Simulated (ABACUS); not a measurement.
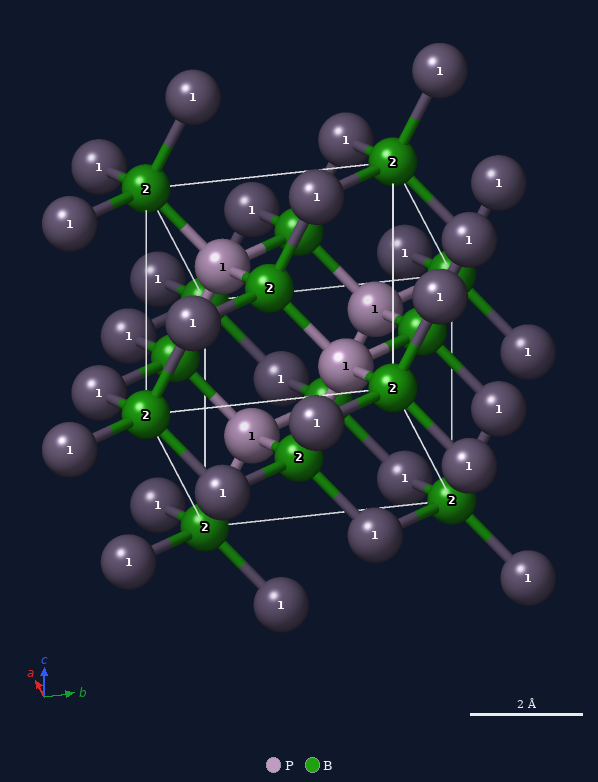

**Figure 1.** The input geometry (ball-and-stick view of the cell 4 times as large as that of the calculation, set on its symmetry axes, seen at an oblique angle; neighbours outside the cell are drawn fainter; atoms are numbered from 1 in the order of the input).

# BP: geometry relaxation (part 1 of 3)

- system: BP (F-43m, 2 atoms in the cell)
- method: Kohn-Sham DFT of a periodic cell, PBE, PseudoDojo NC SR 0.5 PBE standard, no spin polarisation (ABACUS 3.10.1)

The structure derives from an entry of the Crystallography Open Database.

Input file
```
INPUT_PARAMETERS
suffix              BP
calculation         cell-relax
basis_type          lcao
pseudo_dir          ./
orbital_dir         ./
symmetry            1
dft_functional      pbe
ecutwfc             100
pseudo_rcut         10
nspin               1
nbands              8
ks_solver           scalapack_gvx
smearing_method     fd
smearing_sigma      0.00367493
scf_thr             1e-07
scf_nmax            100
mixing_type         broyden
mixing_beta         0.7
cal_force           1
cal_stress          1
out_mul             1
relax_nmax          60
force_thr_ev        0.01
relax_method        cg
out_stru            1
stress_thr          0.5
```

File STRU
```
ATOMIC_SPECIES
P 30.9738 P.upf
B 10.8100 B.upf

NUMERICAL_ORBITAL
P_confined-atom_7au_2s2p1d.orb
B_confined-atom_7au_2s2p1d.orb

LATTICE_CONSTANT
1.8897261246

LATTICE_VECTORS
0.0000000000 2.2690000000 2.2690000000
2.2690000000 0.0000000000 2.2690000000
2.2690000000 2.2690000000 0.0000000000

ATOMIC_POSITIONS
Cartesian

P
0.0
1
3.4035000000 3.4035000000 3.4035000000 1 1 1

B
0.0
1
0.0000000000 0.0000000000 0.0000000000 1 1 1
```

File KPT
```
K_POINTS
0
Gamma
9 9 9 0 0 0
```

Run as:
```bash
OMP_NUM_THREADS=1 mpirun -np 4 abacus > log
```

The program's output
```
ABACUS v3.10.1

               Atomic-orbital Based Ab-initio Computation at UStc

 ------------------------------------------------------------------------------------

 READING GENERAL INFORMATION
                           global_out_dir = OUT.BP/
                           global_in_card = INPUT
                               pseudo_dir = ./
                              orbital_dir = ./
                                    DSIZE = 4
                                    GSIZE = 1

 READING UNITCELL INFORMATION
                                    ntype = 2
                  lattice constant (Bohr) = 1.88973
              lattice constant (Angstrom) = 1

 READING ATOM TYPE 1
                               atom label = P
                      L=0, number of zeta = 2
                      L=1, number of zeta = 2
                      L=2, number of zeta = 1
             number of atom for this type = 1

 READING ATOM TYPE 2
                               atom label = B
                      L=0, number of zeta = 2
                      L=1, number of zeta = 2
                      L=2, number of zeta = 1
             number of atom for this type = 1

                        TOTAL ATOM NUMBER = 2
CARTESIAN COORDINATES ( UNIT =       1.889726124600 Bohr ).
    atom                   x                   y                   z     mag                  vx                  vy                  vz
tauc_P1            3.4035000000        3.4035000000        3.4035000000  0.0000        0.0000000000        0.0000000000        0.0000000000
tauc_B1            0.0000000000        0.0000000000        0.0000000000  0.0000        0.0000000000        0.0000000000        0.0000000000

                          Volume (Bohr^3) = 157.663
                             Volume (A^3) = 23.3632

 Lattice vectors: (Cartesian coordinate: in unit of a_0)
                   +0              +2.269              +2.269
               +2.269                  +0              +2.269
               +2.269              +2.269                  +0
 Reciprocal vectors: (Cartesian coordinate: in unit of 2 pi/a_0)
            -0.220361           +0.220361           +0.220361
            +0.220361           -0.220361           +0.220361
            +0.220361           +0.220361           -0.220361
 The esolver type has been set to : ksdft_lcao

                PAO radial cut off (Bohr) = 10

 Read in pseudopotential file is P.upf
                     pseudopotential type = NC
          exchange-correlation functional = PBE
                 nonlocal core correction = 1
                        valence electrons = 5
                                     lmax = 2
                           number of zeta = 2
                     number of projectors = 6
                           L of projector = 0
                           L of projector = 0
                           L of projector = 1
                           L of projector = 1
                           L of projector = 2
                           L of projector = 2
                PAO radial cut off (Bohr) = 10

 Read in pseudopotential file is B.upf
                     pseudopotential type = NC
          exchange-correlation functional = PBE
                 nonlocal core correction = 1
                        valence electrons = 3
                                     lmax = 1
                           number of zeta = 2
                     number of projectors = 4
                           L of projector = 0
                           L of projector = 0
                           L of projector = 1
                           L of projector = 1
     initial pseudo atomic orbital number = 8

 SETUP THE ELECTRONS NUMBER
             electron number of element P = 5
       total electron number of element P = 5
             electron number of element B = 3
       total electron number of element B = 3
            AUTOSET number of electrons:  = 8
                           occupied bands = 4
                                   NLOCAL = 26
                                   NBANDS = 8
                                   NBANDS = 8
                                   NLOCAL = 26

 SETUP THE PLANE WAVE BASIS
 energy cutoff for charge/potential (unit:Ry) = 400
            fft grid for charge/potential = [ 40, 40, 40 ]
                        fft grid division = [ 5, 5, 5 ]
        big fft grid for charge/potential = [ 8, 8, 8 ]
                                     nbxx = 128
                                     nrxx = 16000

 SETUP PLANE WAVES FOR CHARGE/POTENTIAL
                    number of plane waves = 21331
                         number of sticks = 1027

 PARALLEL PW FOR CHARGE/POTENTIAL
     PROC   COLUMNS(POT)             PW
        1            257           5333
        2            256           5333
        3            257           5333
        4            257           5332
 --------------- sum -------------------
        4           1027          21331
                            number of |g| = 250
                                  max |g| = 36.128
                                  min |g| = 0.145677

----------- Double Check Mixing Parameters Begin ------------
mixing_type: broyden
mixing_beta: 0.7
mixing_gg0: 1
mixing_gg0_min: 0.1
mixing_ndim: 8
----------- Double Check Mixing Parameters End ------------

 LATTICE VECTORS: (CARTESIAN COORDINATE: IN UNIT OF A0)
                   +0              +2.269              +2.269
               +2.269                  +0              +2.269
               +2.269              +2.269                  +0
                       right hand lattice = 1
                                   NORM_A = 3.20885
                                   NORM_B = 3.20885
                                   NORM_C = 3.20885
                           ALPHA (DEGREE) = 60
                           BETA  (DEGREE) = 60
                           GAMMA (DEGREE) = 60

 The lattice vectors have been changed (STRU_SIMPLE.cif)

(for optimal symmetric configuration:)
                             BRAVAIS TYPE = 3
                     BRAVAIS LATTICE NAME = 03. Cubic F (face-centered)
                                    ibrav = 3
                                    IBRAV = 3
                                  BRAVAIS = FACE CENTERED CUBIC
                       LATTICE CONSTANT A = 4.538
Original cell was already a primitive cell.
                        ROTATION MATRICES = 48
              PURE POINT GROUP OPERATIONS = 24
                   SPACE GROUP OPERATIONS = 24
                                       C2 = 3
                                       C3 = 8
                                       C4 = 0
                                       C6 = 0
                                       S1 = 6
                                       S3 = 0
                                       S4 = 6
                                       S6 = 0
                              POINT GROUP = T_d
                                       C2 = 3
                                       C3 = 8
                                       C4 = 0
                                       C6 = 0
                                       S1 = 6
                                       S3 = 0
                                       S4 = 6
                                       S6 = 0
               POINT GROUP IN SPACE GROUP = T_d

 SETUP K-POINTS
                                    nspin = 1
                   Input type of k points = Monkhorst-Pack(Gamma)
                                   nkstot = 729
                       right hand lattice = 1
(for reciprocal lattice: )
                             BRAVAIS TYPE = 2
                     BRAVAIS LATTICE NAME = 02. Cubic I (body-centered)
                                    ibrav = 2
                       right hand lattice = 1
(for k-lattice: )
                             BRAVAIS TYPE = 2
                     BRAVAIS LATTICE NAME = 02. Cubic I (body-centered)
                                    ibrav = 2
                       right hand lattice = 1
                        ROTATION MATRICES = 48
                               nkstot_ibz = 35
K-POINTS REDUCTION ACCORDING TO SYMMETRY
     IBZ    DIRECT_X    DIRECT_Y    DIRECT_Z  WEIGHT  ibz2bz
       1  0.00000000  0.00000000  0.00000000  0.0014       0
       2  0.11111111  0.11111111  0.11111111  0.0110       1
       3  0.22222222  0.22222222  0.22222222  0.0110       2
       4  0.33333333  0.33333333  0.33333333  0.0110       3
       5  0.44444444  0.44444444  0.44444444  0.0110       4
       6  0.11111111  0.11111111  0.00000000  0.0082      10
       7  0.22222222  0.22222222  0.11111111  0.0329      11
       8  0.33333333  0.33333333  0.22222222  0.0329      12
       9  0.44444444  0.44444444  0.33333333  0.0329      13
      10 -0.44444444  0.44444444  0.44444444  0.0329      14
      11  0.44444444  0.33333333  0.33333333  0.0329      15
      12  0.22222222  0.22222222  0.33333333  0.0329      16
      13  0.22222222  0.11111111  0.11111111  0.0165      17
      14  0.22222222  0.22222222  0.00000000  0.0082      20
      15  0.33333333  0.11111111  0.33333333  0.0329      21
      16  0.44444444  0.44444444  0.22222222  0.0329      22
      17 -0.33333333  0.44444444  0.44444444  0.0329      23
      18 -0.44444444  0.33333333  0.33333333  0.0329      24
      19  0.44444444  0.22222222  0.22222222  0.0165      25
      20  0.33333333  0.33333333  0.00000000  0.0082      30
      21  0.44444444  0.44444444  0.11111111  0.0329      31
      22 -0.22222222  0.44444444  0.44444444  0.0329      32
      23 -0.33333333  0.33333333  0.33333333  0.0165      33
      24  0.44444444  0.44444444  0.00000000  0.0082      40
      25 -0.11111111  0.44444444  0.44444444  0.0165      41
      26  0.33333333  0.11111111  0.22222222  0.0329     102
      27  0.44444444  0.33333333  0.22222222  0.0658     103
      28 -0.44444444  0.44444444  0.33333333  0.0658     104
      29  0.44444444  0.33333333  0.11111111  0.0329     112
      30 -0.44444444  0.44444444  0.22222222  0.0658     113
[... 5 further k points ...]

                               nkstot now = 35
[... K-POINTS DIRECT COORDINATES: 35 rows ...]

           k-point number in this process = 35
       minimum distributed K point number = 35
[... stars of the k points ...]

[... K-POINTS CARTESIAN COORDINATES: 35 rows ...]

[... K-POINTS DIRECT COORDINATES: 35 rows ...]

 SETUP PLANE WAVES FOR WAVE FUNCTIONS
     energy cutoff for wavefunc (unit:Ry) = 100
              fft grid for wave functions = [ 40, 40, 40 ]
                    number of plane waves = 3695
                         number of sticks = 313

 PARALLEL PW FOR WAVE FUNCTIONS
     PROC   COLUMNS(POT)             PW
        1             78            923
        2             78            923
        3             78            924
        4             79            925
 --------------- sum -------------------
        4            313           3695

 SET NONLOCAL PSEUDOPOTENTIAL PROJECTORS
 SET NONLOCAL PSEUDOPOTENTIAL PROJECTORS
 max number of nonlocal projetors among all species is 6

 -------------------------------------------
 STEP OF RELAXATION : 1
 -------------------------------------------

 SETUP SEARCHING RADIUS FOR PROGRAM TO SEARCH ADJACENT ATOMS
                  longest orb rcut (Bohr) = 7
   longest nonlocal projector rcut (Bohr) = 1.74
                     search radius (Bohr) = 17.5
              searching radius is (Bohr)) = 17.5
         searching radius unit is (Bohr)) = 1.89
                         PeriodicBoundary = 1
                        Radius(unit:lat0) = 9.25
                                   glayer = [ 5, 5, 5 ]
                             glayer_minus = [ 4, 4, 4 ]

Find the coordinate range of the input atom(unit:lat0).
                                  min_tau = [ -18.2, -18.2, -18.2 ]
                                  max_tau = [ 21.6, 21.6, 21.6 ]
                                BoxNumber = [ 9, 9, 9 ]

 SETUP EXTENDED REAL SPACE GRID FOR GRID INTEGRATION
                          real space grid = [ 40, 40, 40 ]
                 big cell numbers in grid = [ 8, 8, 8 ]
             meshcell numbers in big cell = [ 5, 5, 5 ]
                        extended fft grid = [ 12, 12, 12 ]
                dimension of extened grid = [ 33, 33, 33 ]
                            UnitCellTotal = 125
              Atom number in sub-FFT-grid = 2
    Local orbitals number in sub-FFT-grid = 26
                                ParaV.nnr = 13729
                                 init_chg = atomic

 LCAO ALGORITHM --------------- ION=   1  ELEC=   1--------------------------------

 Density error is 0.18076262742
----------------------------------------------------------
     Energy           Rydberg                 eV
```

The PBE cell relaxation behind this (2 atoms in its input) took 8.5 s of wall time on 4 MPI ranks of AMD EPYC 9R14 (Zen 4). The host was shared, so the time is rough.
